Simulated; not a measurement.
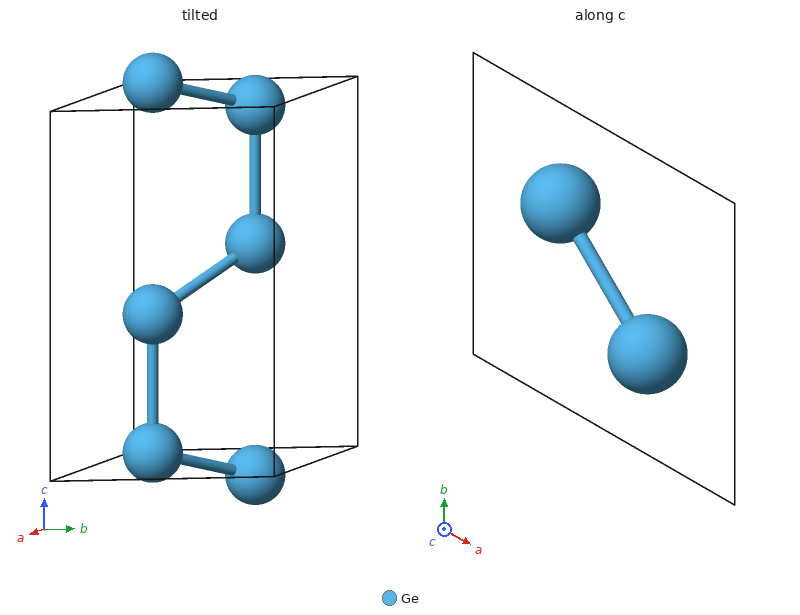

The crystal in a ball-and-stick representation, seen slightly off an axis and along the c axis. The edges of the conventional unit cell are marked.

Ge, space group P-3m1 (No. 164), a = 4.00 Å, b = 4.00 Å, c = 6.60 Å, α = 90.00°, β = 90.00°, γ = 120.00°.

Theory: DFT r2SCAN, scalar-relativistic, plane waves, PAW. Numerical settings: plane-wave cutoff 500 eV, a 12×12×6 k-point mesh, Gaussian smearing of 0.03 eV, no spin polarisation.

Question: Metal or not?

Answer: No gap: in this calculation bands cross the Fermi level.

Question: Would the cell expand or shrink if it could?

Answer: The computed pressure is 0.3 GPa (compressed: it would expand). The stress isn't hydrostatic: its largest component is 0.9 GPa in size.

The structure comes from a structure listed in the Materials Project. The cell was then strained or its atoms displaced on purpose. It was the input of a calculation with the program.

At this level of theory the run's own cell isn't at rest (forces up to 1.5 eV/Å), so its distances can differ from those at equilibrium, the more so the softer the solid.

Cost: the r2SCAN single point behind this (4 atoms in its input) took 9.1 s on 2 threads of Intel Xeon 6975P-C (Granite Rapids), with a peak memory of 0.76 GiB. Launch command: `dft run input.yaml --threads 2 --pin off --max-ram 5120MiB --backend cpu --events-out ev --progress --plain --runs-dir out`. The host was shared, and the program was a development build.
